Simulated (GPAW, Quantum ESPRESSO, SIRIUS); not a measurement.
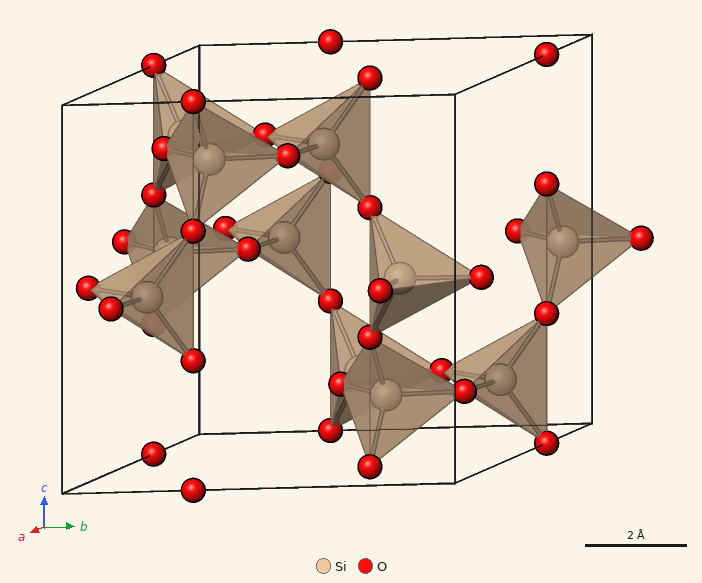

SiO₂, space group R32 (No. 155), a = 7.951 Å, b = 7.951 Å, c = 7.850 Å, α = 90.00°, β = 90.00°, γ = 120.00°. Figure: polyhedral view slightly off an axis. The edges of the conventional unit cell are marked. Some neighbours outside the box are added. The cell is a structure listed in the Materials Project. It needn't be the stable form of this composition.

One fixed geometry in three programs or potential sets. Alike in all runs: functional PBE; k mesh 5 × 5 × 5 on the run's cell of 9 atoms; occupations fermi-dirac, width 0.05 eV; no spin polarisation; no spin-orbit coupling.

| program | gap (eV) | pressure (GPa) |
| --- | --- | --- |
| Quantum ESPRESSO (SSSP 1.3 efficiency) | 5.70 | 4.4 |
| GPAW (PAW data 1.2.1) | ? | ? |
| SIRIUS (PseudoDojo 0.4.1 standard) | 5.74 | 3.6 |

What does GPAW (PAW data 1.2.1) give?

A gap of 5.74 eV and a pressure of 6.8 GPa. The other rows span 5.70 to 5.74 eV and 3.6 to 4.4 GPa.

Gaps are the least found on the k-mesh; a mesh with odd divisions misses some points on the zone boundary, so where the band edges lie there the true gap is smaller. Plane-wave pressures hold the error of each finite cutoff.

Wall times with 9 atoms in the input: PBE single point in Quantum ESPRESSO, 97 s on one thread of Arm Neoverse V2. The hosts were shared with other jobs. Quantum ESPRESSO was version 7.5.
